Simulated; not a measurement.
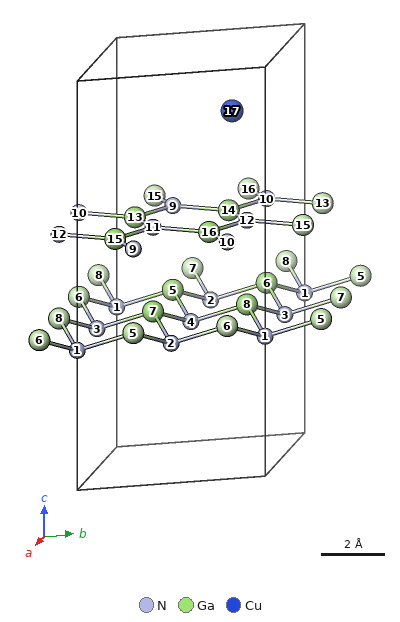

**Figure 1.** The structure (ball-and-stick view of the cell of the calculation, with the vacuum cut short, seen slightly off an axis; neighbours outside the cell are drawn fainter; atoms are numbered from 1 in the order of the input). An atom can appear more than once, as a periodic image.

## Run report: Ga8CuN8, single-point calculation (part 1 of 2)

Ga8CuN8 (slab, 17 atoms in the cell), computed with DFT PBE+D3(BJ), scalar-relativistic, plane waves, PAW, PAW set soft_1, spin-polarised.

The structure derives from a Materials Project entry. Figures and captions count atoms from 1; the log counts them from 0 in places.

What the program printed
```
Engine: dft, aarch64-unknown-linux-gnu
Pseudopotentials: kind: paw
Pseudopotential: N, paw, valence charge 5, recommended cutoff 420 eV (normal), [file]
Pseudopotential: Ga, paw, valence charge 13, recommended cutoff 420 eV (normal), [file]
Pseudopotential: Cu, paw, valence charge 19, recommended cutoff 420 eV (normal), [file]
Functional definition: PBE
  parameter kappa = 0.804
  parameter beta = 0.06672455060314922
  exchange = pbe_x(kappa = kappa, mu = beta*pi^2/3)
  correlation = pbe_c(beta = beta)
Crystal: 17 atoms, lattice volume = 736.747 Å³
Basis set: ecut = 420 eV, 14445 PW (Γ), exchange–correlation on 90×90×288 points (8 copies of the dense FFT grid, shifted against one another)
Bands: 99, of which v1, the nominal top of the filled ones, is band 82 counted from 1 (81 counted from 0)
Symmetry: 1 space group operations
k-points: 20 of 36 (time reversal used)
Non-local potential: N, projectors of the file, l = 0: 2, l = 1: 2, l = 2: 1
Non-local potential: Ga, projectors of the file, l = 0: 2, l = 1: 2, l = 2: 3, l = 3: 1
Non-local potential: Cu, projectors of the file, l = 0: 3, l = 1: 2, l = 2: 3, l = 3: 1
PAW form: soft (Blöchl's): semilocal exchange-correlation on the pseudo side does not see the compensation charge
PAW one-centre angular grid: N, 110 points (default); XC on 64 Gauss nodes
PAW one-centre angular grid: Ga, 590 points (default); XC on 64 Gauss nodes
PAW one-centre angular grid: Cu, 590 points (default); XC on 64 Gauss nodes
Initial density: superposition of atomic densities (neutral atoms: chi_scale 0, normalization atom)
Starting moments: Σ|m| = 1 μB on 1 of 17 sites
Initial wavefunctions: pseudopotential atomic-orbital guess
Functional: x = pbe(κ = 0.804, μ = 0.2195149727645171), c = pbe(β = 0.06672455060314922)
SCF iter   1: F=—  HF=-39984.335644 eV  |F-HF|=—  |Δ(HF+E_count)|=         —  Δρ=1.71e-1 (↑5.52e-2 ↓1.71e-1)  dr2=5.65e2  dr2_m=3.35e1  M=5.032 μB ∫|m|=5.067 μB  β_m=1.00  ethr=3.10e-3  p=-0.000 e·Å  D=-5.36e-6 V/Å  ΔV_dip=0.00 eV  dr2_dipole=1.21e2  V_vac-E_F(+/−)=5.22/5.22 eV  ⟨swp⟩=7.0  Hψ=16357  notcnv=0  defer=51
efield: sawtooth ramp at fractional position 0.8288 (placed from the atoms, in the widest stretch of the axis that holds none; the zero of the levels goes with the place), width 0.0400; the density the first Hamiltonian is built on has a dipole p = -0.000 e·Å; the dipole correction subtracts the counter field D = -5.36e-6 V/Å, which shifts the + side's vacuum level by +0.00 eV against the − side's; the planar-averaged density in the ramp window peaks in size at 8.4e-6 e/Å³
preconditioner: auto → LDOS  [metal: Δε(μ)=0.001 eV  Ē_g=14.224 eV  σ=0.050 eV  W_gap=0.01  n_scr=110 (ndim 8)  ℏωp=17.0 eV  f_vac=0.616  D(μ)=9.75/eV (n_scr^D=52)]
spin=Collinear: LDOS preconditioning applied to the charge; magnetization (m = ρ↑ − ρ↓) channel mixes plain (no charge-response kernel on spin).
SCF iter   2: F=—  HF=-39968.165682 eV  |F-HF|=—  |Δ(HF+E_count)|=    1.62e1  Δρ=1.31e-1 (↑6.03e-2 ↓1.31e-1)  dr2=7.53e1  dr2_m=5.27e1  M=0.053 μB ∫|m|=0.114 μB  β_m=0.30  ethr=3.10e-3  p=-0.104 e·Å  D=-2.56e-2 V/Å  ΔV_dip=0.53 eV  dr2_dipole=8.81e0  V_vac-E_F(+/−)=6.55/6.02 eV  ⟨swp⟩=4.0  Hψ=12063  notcnv=0  defer=406  κ⁻¹=1.0e0(r=1)
preconditioner: auto → Resta (q_TF=auto, 2.122 Å⁻¹)  ε∞=2.3  [insulator: Δε(μ)=0.234 eV  Ē_g=14.855 eV  σ=0.050 eV  W_gap=0.67  n_scr=110 (ndim 8)  ℏωp=17.0 eV  f_vac=0.618  D(μ)=1.79/eV (n_scr^D=4)  ε∞_Penn≈2.3  vacuum switching on, ρ_ref=1.6e-2 e/Å³]
spin=Collinear: Resta preconditioning applied to the charge; magnetization (m = ρ↑ − ρ↓) channel mixes plain (no charge-response kernel on spin).
SCF iter   3: F=—  HF=-39955.122626 eV  |F-HF|=—  |Δ(HF+E_count)|=    1.30e1  Δρ=7.36e-2 (↑5.12e-2 ↓7.36e-2)  dr2=2.77e1  dr2_m=2.46e1  M=0.015 μB ∫|m|=0.283 μB  β_m=0.30  ethr=3.10e-3  p=1.287 e·Å  D=3.16e-1 V/Å  ΔV_dip=-6.59 eV  dr2_dipole=1.15e1  V_vac-E_F(+/−)=1.99/8.58 eV  ⟨swp⟩=4.0  Hψ=10962  notcnv=0  defer=379  κ⁻¹=2.1e-1(r=2)
SCF iter   4: F=—  HF=-39957.582224 eV  |F-HF|=—  |Δ(HF+E_count)|=    2.46e0  Δρ=5.55e-2 (↑2.99e-2 ↓5.55e-2)  dr2=7.44e0  dr2_m=1.15e1  M=1.000 μB ∫|m|=1.004 μB  β_m=0.30  ethr=3.10e-3  p=0.653 e·Å  D=1.60e-1 V/Å  ΔV_dip=-3.34 eV  dr2_dipole=2.67e-1  V_vac-E_F(+/−)=4.55/7.90 eV  ⟨swp⟩=3.0  Hψ=7140  notcnv=0  defer=360  κ⁻¹=1.3e-2(r=3)
SCF iter   5: F=—  HF=-39958.493686 eV  |F-HF|=—  |Δ(HF+E_count)|=   9.11e-1  Δρ=3.93e-2 (↑2.46e-2 ↓3.93e-2)  dr2=1.06e1  dr2_m=6.50e0  M=0.002 μB ∫|m|=0.142 μB  β_m=0.30  ethr=3.10e-3  p=0.818 e·Å  D=2.01e-1 V/Å  ΔV_dip=-4.19 eV  dr2_dipole=4.57e0  V_vac-E_F(+/−)=3.92/8.11 eV  ⟨swp⟩=2.2  Hψ=6883  notcnv=0  defer=362  κ⁻¹=9.2e-4(r=4)
SCF iter   6: F=—  HF=-39958.853691 eV  |F-HF|=—  |Δ(HF+E_count)|=   3.60e-1  Δρ=2.79e-2 (↑1.50e-2 ↓2.79e-2)  dr2=1.77e0  dr2_m=2.87e0  M=0.739 μB ∫|m|=0.745 μB  β_m=0.30  ethr=3.10e-3  p=0.606 e·Å  D=1.49e-1 V/Å  ΔV_dip=-3.10 eV  dr2_dipole=3.54e-2  V_vac-E_F(+/−)=4.64/7.74 eV  ⟨swp⟩=2.7  Hψ=5891  notcnv=0  defer=368  κ⁻¹=3.1e-4(r=5)
SCF iter   7: F=—  HF=-39958.898240 eV  |F-HF|=—  |Δ(HF+E_count)|=   4.45e-2  Δρ=1.68e-2 (↑1.29e-2 ↓1.68e-2)  dr2=4.74e-1  dr2_m=1.43e0  M=0.895 μB ∫|m|=0.900 μB  β_m=0.30  ethr=1.08e-3  p=0.496 e·Å  D=1.22e-1 V/Å  ΔV_dip=-2.54 eV  dr2_dipole=5.80e-2  V_vac-E_F(+/−)=4.87/7.41 eV  ⟨swp⟩=2.5  Hψ=5087  notcnv=0  defer=367  κ⁻¹=2.0e-5(r=6)
SCF iter   8: F=—  HF=-39958.977904 eV  |F-HF|=—  |Δ(HF+E_count)|=   7.97e-2  Δρ=1.25e-2 (↑1.25e-2 ↓9.83e-3)  dr2=8.72e-1  dr2_m=8.13e-1  M=0.583 μB ∫|m|=0.605 μB  β_m=0.30  ethr=2.91e-4  p=0.561 e·Å  D=1.38e-1 V/Å  ΔV_dip=-2.87 eV  dr2_dipole=3.89e-1  V_vac-E_F(+/−)=4.40/7.28 eV  ⟨swp⟩=2.9  Hψ=5478  notcnv=0  defer=360  κ⁻¹=1.2e-5(r=7)
SCF iter   9: F=—  HF=-39959.016423 eV  |F-HF|=—  |Δ(HF+E_count)|=   3.85e-2  Δρ=8.84e-3 (↑8.84e-3 ↓6.42e-3)  dr2=1.01e-1  dr2_m=3.89e-1  M=0.767 μB ∫|m|=0.783 μB  β_m=0.30  ethr=2.91e-4  p=0.536 e·Å  D=1.32e-1 V/Å  ΔV_dip=-2.75 eV  dr2_dipole=3.53e-2  V_vac-E_F(+/−)=4.41/7.16 eV  ⟨swp⟩=2.8  Hψ=3998  notcnv=0  defer=360  κ⁻¹=5.9e-6(r=8)
SCF iter  10: F=—  HF=-39959.046365 eV  |F-HF|=—  |Δ(HF+E_count)|=   2.99e-2  Δρ=5.74e-3 (↑5.74e-3 ↓5.13e-3)  dr2=3.07e-2  dr2_m=1.99e-1  M=0.873 μB ∫|m|=0.887 μB  β_m=1.00  ethr=6.20e-5  p=0.505 e·Å  D=1.24e-1 V/Å  ΔV_dip=-2.58 eV  dr2_dipole=1.21e-2  V_vac-E_F(+/−)=4.54/7.12 eV  ⟨swp⟩=2.5  Hψ=6332  notcnv=0  defer=360  κ⁻¹=5.5e-6(r=8)
SCF iter  11: F=—  HF=-39959.079561 eV  |F-HF|=—  |Δ(HF+E_count)|=   3.32e-2  Δρ=8.49e-4 (↑8.49e-4 ↓7.04e-4)  dr2=1.10e-1  dr2_m=1.51e-3  M=0.926 μB ∫|m|=0.952 μB  β_m=1.00  ethr=1.88e-5  p=0.498 e·Å  D=1.22e-1 V/Å  ΔV_dip=-2.55 eV  dr2_dipole=5.03e-2  V_vac-E_F(+/−)=4.53/7.08 eV  ⟨swp⟩=2.3  Hψ=7622  notcnv=0  defer=360  κ⁻¹=1.1e-6(r=8)
SCF iter  12: F=—  HF=-39959.078203 eV  |F-HF|=—  |Δ(HF+E_count)|=   1.36e-3  Δρ=4.24e-4 (↑4.24e-4 ↓2.99e-4)  dr2=1.68e-2  dr2_m=5.26e-4  M=0.880 μB ∫|m|=0.919 μB  β_m=0.30  ethr=1.88e-5  p=0.516 e·Å  D=1.27e-1 V/Å  ΔV_dip=-2.64 eV  dr2_dipole=7.97e-3  V_vac-E_F(+/−)=4.46/7.10 eV  ⟨swp⟩=2.0  Hψ=4428  notcnv=0  defer=360  κ⁻¹=3.0e-6(r=8)
SCF iter  13: F=—  HF=-39959.082999 eV  |F-HF|=—  |Δ(HF+E_count)|=   4.80e-3  Δρ=4.56e-4 (↑4.56e-4 ↓2.42e-4)  dr2=1.95e-2  dr2_m=3.87e-4  M=0.882 μB ∫|m|=0.922 μB  β_m=0.30  ethr=1.03e-5  p=0.517 e·Å  D=1.27e-1 V/Å  ΔV_dip=-2.65 eV  dr2_dipole=8.84e-3  V_vac-E_F(+/−)=4.45/7.10 eV  ⟨swp⟩=1.5  Hψ=3645  notcnv=0  defer=360  κ⁻¹=3.3e-6(r=8)
SCF iter  14: F=—  HF=-39959.084280 eV  |F-HF|=—  |Δ(HF+E_count)|=   1.28e-3  Δρ=3.27e-4 (↑3.27e-4 ↓2.50e-4)  dr2=8.25e-5  dr2_m=5.55e-4  M=0.848 μB ∫|m|=0.893 μB  β_m=0.30  ethr=1.03e-5  p=0.527 e·Å  D=1.29e-1 V/Å  ΔV_dip=-2.70 eV  dr2_dipole=4.35e-6  V_vac-E_F(+/−)=4.41/7.11 eV  ⟨swp⟩=1.0  Hψ=3600  notcnv=0  defer=360  κ⁻¹=4.3e-6(r=8)
SCF iter  15: F=—  HF=-39959.085614 eV  |F-HF|=—  |Δ(HF+E_count)|=   1.33e-3  Δρ=2.28e-4 (↑2.28e-4 ↓2.18e-4)  dr2=9.45e-5  dr2_m=3.32e-4  M=0.849 μB ∫|m|=0.895 μB  β_m=0.30  ethr=5.06e-8  p=0.525 e·Å  D=1.29e-1 V/Å  ΔV_dip=-2.69 eV  dr2_dipole=3.88e-5  V_vac-E_F(+/−)=4.42/7.11 eV  ⟨swp⟩=2.1  Hψ=7252  notcnv=0  defer=360  κ⁻¹=1.2e-6(r=8)
SCF iter  16: F=—  HF=-39959.086274 eV  |F-HF|=—  |Δ(HF+E_count)|=   6.60e-4  Δρ=1.82e-4 (↑1.82e-4 ↓1.65e-4)  dr2=3.81e-5  dr2_m=2.02e-4  M=0.848 μB ∫|m|=0.894 μB  β_m=1.20  ethr=5.06e-8  p=0.525 e·Å  D=1.29e-1 V/Å  ΔV_dip=-2.69 eV  dr2_dipole=1.37e-5  V_vac-E_F(+/−)=4.42/7.11 eV  ⟨swp⟩=2.0  Hψ=6809  notcnv=0  defer=360
Mixer restart at iter 16: flushing history
spin-set hold released at iteration 16 (site moments' squared step at or under half its running peak, from the soft ceiling on): the magnetisation degrees of freedom join the quasi-Newton model from the next iteration; the mixer history was flushed
SCF iter  17: F=—  HF=-39959.086478 eV  |F-HF|=—  |Δ(HF+E_count)|=   2.04e-4  Δρ=8.91e-5 (↑7.07e-5 ↓8.91e-5)  dr2=1.35e-3  dr2_m=8.20e-6  M=0.837 μB ∫|m|=0.885 μB  β_m=1.20  ethr=2.33e-8  p=0.527 e·Å  D=1.29e-1 V/Å  ΔV_dip=-2.70 eV  dr2_dipole=6.50e-4  V_vac-E_F(+/−)=4.41/7.11 eV  ⟨swp⟩=2.6  Hψ=6878  notcnv=0  defer=360  κ⁻¹=1.0e0(r=1)
density mixer auto → broyden: gapped, with many states about μ (density of states about μ 0.70 of a free-electron gas's, 110 screened modes)
SCF iter  18: F=—  HF=-39959.086477 eV  |F-HF|=—  |Δ(HF+E_count)|=   4.73e-7  Δρ=4.04e-5 (↑3.28e-5 ↓4.04e-5)  dr2=9.48e-5  dr2_m=5.51e-6  M=0.844 μB ∫|m|=0.890 μB  β_m=1.20  ethr=2.33e-8  p=0.525 e·Å  D=1.29e-1 V/Å  ΔV_dip=-2.69 eV  dr2_dipole=4.48e-5  V_vac-E_F(+/−)=4.42/7.11 eV  ⟨swp⟩=2.0  Hψ=4618  notcnv=0  defer=360  κ⁻¹=2.1e-2(r=2)
SCF iter  19: F=—  HF=-39959.086709 eV  |F-HF|=—  |Δ(HF+E_count)|=   2.32e-4  Δρ=1.74e-5 (↑1.54e-5 ↓1.74e-5)  dr2=5.83e-6  dr2_m=7.16e-7  M=0.846 μB ∫|m|=0.893 μB  β_m=1.20  ethr=2.33e-8  p=0.524 e·Å  D=1.29e-1 V/Å  ΔV_dip=-2.68 eV  dr2_dipole=1.26e-6  V_vac-E_F(+/−)=4.43/7.11 eV  ⟨swp⟩=2.0  Hψ=6912  notcnv=0  defer=360  κ⁻¹=1.0e-3(r=3)
SCF iter  20: F=—  HF=-39959.086861 eV  |F-HF|=—  |Δ(HF+E_count)|=   1.52e-4  Δρ=1.65e-5 (↑1.65e-5 ↓1.27e-5)  dr2=1.40e-5  dr2_m=8.19e-7  M=0.848 μB ∫|m|=0.896 μB  β_m=1.20  ethr=3.58e-9  p=0.524 e·Å  D=1.29e-1 V/Å  ΔV_dip=-2.68 eV  dr2_dipole=5.72e-6  V_vac-E_F(+/−)=4.43/7.11 eV  ⟨swp⟩=2.0  Hψ=6877  notcnv=0  defer=360  κ⁻¹=1.0e-4(r=4)
SCF iter  21: F=—  HF=-39959.086943 eV  |F-HF|=—  |Δ(HF+E_count)|=   8.22e-5  Δρ=5.80e-6 (↑4.27e-6 ↓5.80e-6)  dr2=2.47e-6  dr2_m=3.67e-8  M=0.847 μB ∫|m|=0.896 μB  β_m=1.20  ethr=3.58e-9  p=0.524 e·Å  D=1.29e-1 V/Å  ΔV_dip=-2.68 eV  dr2_dipole=1.07e-6  V_vac-E_F(+/−)=4.42/7.11 eV  ⟨swp⟩=2.0  Hψ=6874  notcnv=0  defer=360  κ⁻¹=2.4e-5(r=5)
SCF iter  22: F=—  HF=-39959.086959 eV  |F-HF|=—  |Δ(HF+E_count)|=   1.59e-5  Δρ=2.31e-6 (↑1.85e-6 ↓2.31e-6)  dr2=4.10e-7  dr2_m=1.68e-9  M=0.848 μB ∫|m|=0.898 μB  β_m=1.20  ethr=1.51e-9  p=0.524 e·Å  D=1.29e-1 V/Å  ΔV_dip=-2.68 eV  dr2_dipole=1.56e-7  V_vac-E_F(+/−)=4.42/7.11 eV  ⟨swp⟩=2.0  Hψ=6853  notcnv=0  defer=360  κ⁻¹=9.0e-6(r=6)
SCF iter  23: F=—  HF=-39959.086959 eV  |F-HF|=—  |Δ(HF+E_count)|=   3.81e-8  Δρ=6.30e-7 (↑6.30e-7 ↓5.53e-7)  dr2=1.76e-8  dr2_m=4.98e-10  M=0.848 μB ∫|m|=0.898 μB  β_m=1.20  ethr=6.13e-11  p=0.524 e·Å  D=1.29e-1 V/Å  ΔV_dip=-2.68 eV  dr2_dipole=5.35e-9  V_vac-E_F(+/−)=4.42/7.11 eV  ⟨swp⟩=19.9  Hψ=21594  notcnv=0  κ⁻¹=1.1e-6(r=7)
SCF iter  24: F=—  HF=-39959.086959 eV  |F-HF|=—  |Δ(HF+E_count)|=   2.03e-8  Δρ=3.21e-7 (↑3.10e-7 ↓3.21e-7)  dr2=1.32e-9  dr2_m=2.71e-10  M=0.848 μB ∫|m|=0.898 μB  β_m=1.20  ethr=1.08e-11  p=0.524 e·Å  D=1.29e-1 V/Å  ΔV_dip=-2.68 eV  dr2_dipole=2.35e-11  V_vac-E_F(+/−)=4.42/7.11 eV  ⟨swp⟩=3.6  Hψ=8377  notcnv=0  κ⁻¹=3.0e-7(r=8)
SCF iter  25: F=—  HF=-39959.086959 eV  |F-HF|=—  |Δ(HF+E_count)|=   9.76e-9  Δρ=2.54e-7 (↑1.89e-7 ↓2.54e-7)  dr2=5.54e-10  dr2_m=1.91e-10  M=0.848 μB ∫|m|=0.898 μB  β_m=1.20  ethr=1.00e-12  p=0.524 e·Å  D=1.29e-1 V/Å  ΔV_dip=-2.68 eV  dr2_dipole=9.02e-11  V_vac-E_F(+/−)=4.42/7.11 eV  ⟨swp⟩=3.5  Hψ=7909  notcnv=0  κ⁻¹=1.5e-7(r=8)
SCF iter  26: F=-39959.086959 eV  HF=-39959.086959 eV  |F-HF|=1.96e-9  |Δ(HF+E_count)|=   2.48e-8  Δρ=1.20e-7 (↑6.48e-8 ↓1.20e-7)  dr2=8.17e-10  dr2_m=9.21e-12  M=0.848 μB ∫|m|=0.898 μB  ethr=1.00e-12  p=0.524 e·Å  D=1.29e-1 V/Å  ΔV_dip=-2.68 eV  dr2_dipole=3.45e-10  V_vac-E_F(+/−)=4.42/7.11 eV  ⟨swp⟩=4.0  Hψ=9880  notcnv=0
SCF 1 converged in 26 iterations: F = -39959.086959 eV  dr2 = 8.17e-10
  greatest PAW one-centre occupation: 1.000 electrons in one spin orbital (limit 2), on the Cu atom at site 16 (counted from 0), in its partial waves of l = 0
```

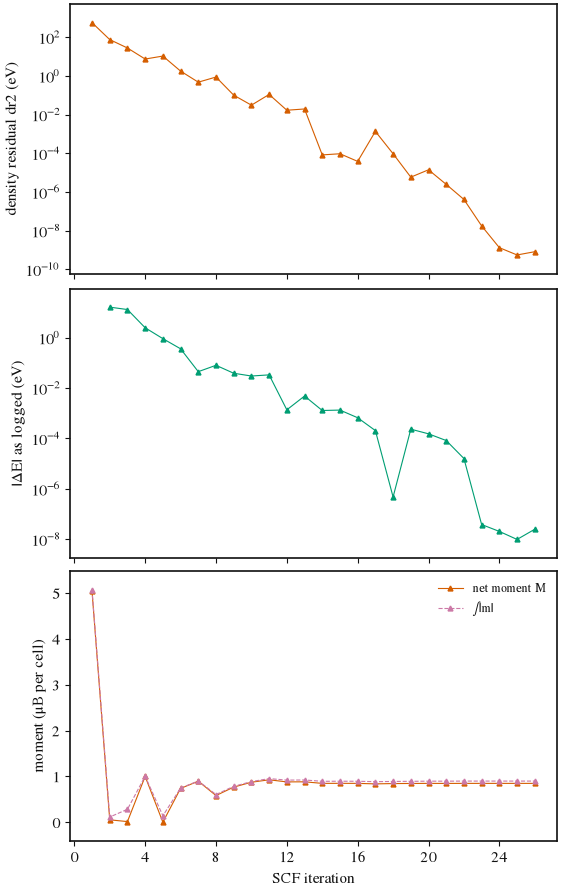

**Figure 2.** Convergence of the self-consistent field: density residual dr2, size of the energy change and magnetic moment against the SCF iteration. The residual falls unevenly and jumps up by a factor of two or more 3 times on the way down. The net moment goes from 5.0 to 0.8 μB per cell, with excursions between 0.0 and 5.0 on the way.

```
this state was not tested for a lower state beside it, because the mixer in use, unlike msr1, does not test its closes by its own steps (another_mixer; see scf.mixing.algorithm and scf.lower_state_search)
SCF converged after 26 iterations
Magnetization: 0.8480 μB (81.9240 up, 81.0760 down)
Absolute magnetization: 0.9454 μB (∫|ρ↑−ρ↓|, with the PAW one-centre terms)
Spin contamination: 0.0237 ħ² per cell (⟨S²⟩ above its minimum at these occupations)
Per-site moments (μB) at R_I (Å): [(0.00743562932341123, 0.8069990527292843), (0.009958577742120462, 0.8069990527292843), (0.007168080013785384, 0.8069990527292843), (0.003962758284630534, 0.8069990527292843), (0.000128687079377525, 0.8069990527292843), (0.00017394907037620577, 0.8069990527292843), (4.092405724790303e-5, 0.8069990527292843), (0.00011194205040318754, 0.8069990527292843), (0.015540993868264857, 0.7613911747597659), (0.026701955457397578, 0.7613911747597661), (0.0002987305266364485, 0.761391174759766), (0.009541162292915233, 0.7613911747597663), (0.00014653408120305137, 0.7613911747597659), (0.00029411362680613367, 0.7613911747597661), (-7.705880670650514e-5, 0.761391174759766), (-1.543611791932351e-5, 0.7613911747597663), (0.3873894774633594, 1.3258761391335747)]
Free energy (F): -39959.086959 eV
Harris-Foulkes:  -39959.086959 eV  (|F-HF|=1.96e-9)
Internal energy: -39959.082253 eV  (E = F + TS)
E sigma→0 (E₀):  -39959.084606 eV
Entropy (-TS):   -0.004706 eV (-0.277 meV/atom)
Fermi energy:    -1.165703 eV
Dipole field:    D = 0.128722 V/Å  (p = 0.524093 e·Å, saw-weighted, corrected)
Work function:   Φ+ = 4.4240 eV   Φ− = 7.1064 eV
```

The PBE+D3(BJ) single point behind this (17 atoms in its input) took 3.2 min (wall time) on 4 threads of Arm Neoverse V1, with a peak memory of 3.1 GiB. Launch command: `dft run input.yaml --threads 4 --pin off --max-ram 12288MiB --backend cpu --events-out ev --progress --plain --runs-dir out`. The host was shared with other jobs. The program was a development build.
